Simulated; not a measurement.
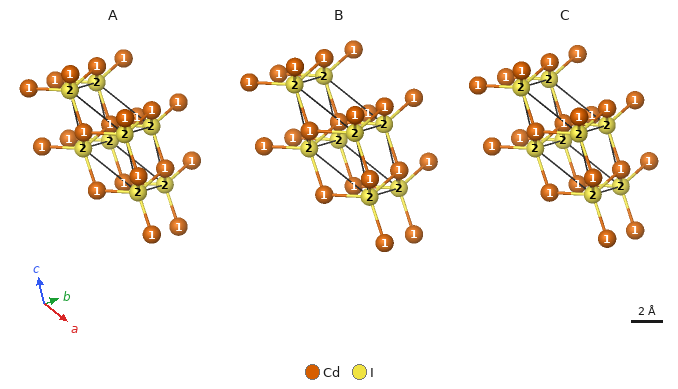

3 geometries from one relaxation of a crystal of CdI (a generated structure, set up in I-4m2) (coarse preliminary run), in shuffled order. A ball-and-stick model of the cell of the calculation, seen slightly off an axis.

Case: Ag → Cd on all its sites, cell and atoms relaxed.

The calculation used DFT PBE, scalar-relativistic, plane waves, PAW. (plane-wave cutoff 420 eV; k-point mesh 6 × 6 × 6; occupations gaussian; smearing width 0.1 eV; no spin polarisation; cell and atoms relaxed; force threshold 0.05 eV/Å; at most 60 steps)

Question: Put them in the order of the run, from the start to the converged end.

Answer: A, C, B. They are steps 0, 1, 4, at +258 meV per atom, +64.0 meV per atom relative to the last. Over 3 accepted moves (4 points after the start) the energy falls by 258 meV per atom. All forces vanish by symmetry, so only the cell relaxes. The pressure goes from 8.60 to 0.32 GPa. At 1 point the geometry stayed and the basis and grid were re-selected for the new cell (energy shift of 4.0 meV per atom at most each time). No atom moves by more than 0.005 Å relative to the cell. The volume changes by +32.8 %, with a = b = c 4.677 → 5.140 Å (+9.9 %). Near-neighbour distances that change, for instance: Cd1–I2 2.863 → 3.147 Å. The space group, which depends on the tolerance, stays F-43m (No. 216). The run took of the order of 25 core-seconds on a shared host.
